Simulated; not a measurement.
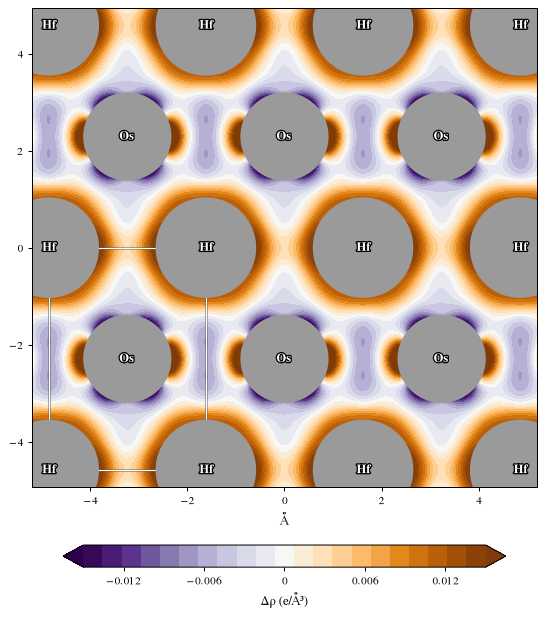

HfOs: difference of two self-consistent densities at the same geometry, ρ(PBEsol) − ρ(r2SCAN), on the (11̄0) plane of the conventional cell. Grey discs cover the cores, where the PAW densities can't be compared. Cores are masked to 1.0 Å (Hf) and 0.9 Å (Os).

Space group Pm-3m. Spin-orbit coupling, left out here, splits and shifts the levels of such heavy elements, by tenths of an eV up to several eV.

Both runs: unnamed code, scalar-relativistic, plane waves and PAW, cutoffs of 420 and 500 eV, same k-points and PAW files (made with PBE).

Question: How does the change of level move the electrons?

Answer: Against r2SCAN, and outside the masked cores, the largest gain lies at the edge of the masked core of Os, and the largest loss lies at the edge of the masked core of Os. Bader charges are Hf +1.71 and Os −1.71 e with r2SCAN and Hf +1.53 and Os −1.53 e with PBEsol. Among metals such charges hang on how the charge between the atoms is shared out. At this volume the pressure is 1 GPa with r2SCAN and −4 GPa with PBEsol.

Run times: 6.4 s (PBEsol) and 7.2 s (base cell), on 2 threads of Intel(R) Xeon(R) Platinum 8488C (Sapphire Rapids) (shared host).
